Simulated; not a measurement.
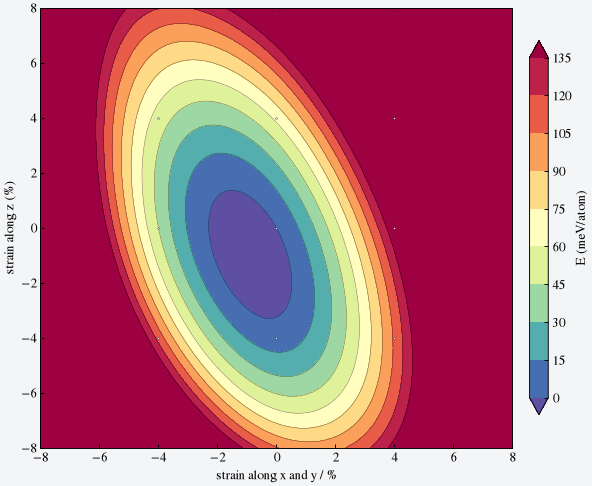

Mo (Im-3m, No. 229; 1 atom in the cell). The cell is strained homogeneously, by one strain along x and y and another along z, with fractional coordinates fixed (x, y and z along the cube axes). Coordinates scanned: (1) strain along x and y; (2) strain along z. Grid: 5 × 5 points. Energies: meV/atom, counted from the lowest grid point. The reference cell is the one listed in the database, not relaxed at this level. All numbers below come from DFT LDA, scalar-relativistic, plane waves, PAW. Settings: cutoff 650 eV, k-mesh 22×22×22, gaussian smearing 0.15 eV, no spin polarisation.

The picture shows filled contours, dots at the grid points, one colour for all values above the top of the scale. Between grid points the surface is interpolated.

Estimate the clamped-ion elastic constants that this map fixes.

With the cell volume of 15.5 Å³, the curvatures of the interpolated surface at its minimum give C₁₁ + C₂₂ + 2C₁₂ ≈ 1400 GPa, C₃₃ ≈ 500 GPa and C₁₃ + C₂₃ ≈ 360 GPa (clamped ions, Cartesian axes of the cell). A stretch of 1 % along z with free sides (kept equal in x and y) would change the in-plane lengths by about −0.26 %.
